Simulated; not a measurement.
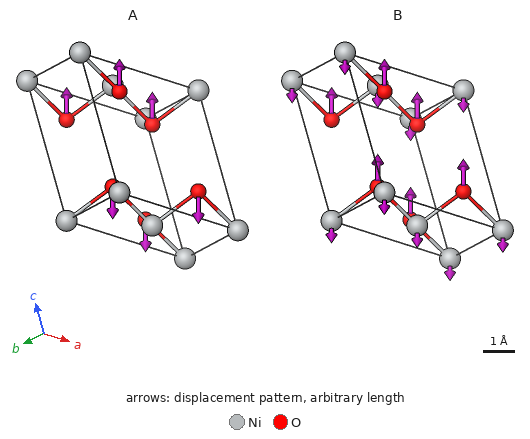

Modes of solid NiO2 at 1.02 times its rest volume, space group C2/m (No. 12), at the zone centre. The purple arrows give the relative displacements of the atoms. A ball-and-stick model of the conventional cell (2 times the calculation's cell), seen from a free direction. Lengths and directions refer to the drawn axes.

Method: DFT PBE+D3(BJ), scalar-relativistic, plane waves, PAW.

Frequencies are those without the non-analytic (LO–TO) term.

Q: Give the symmetry species and the selection rules of each.

A: A is A_g, Raman-active by symmetry (562 cm⁻¹). B is B_u, infrared-active by symmetry (635 cm⁻¹). The crystal has a centre of inversion, so no mode is both.

Run time: the PBE+D3(BJ) phonon run behind this took 2.9 min of wall time on 2 threads of Intel Xeon at 2.7 GHz, with a peak memory of 1.6 GiB. The host was shared, and the program was a development build.
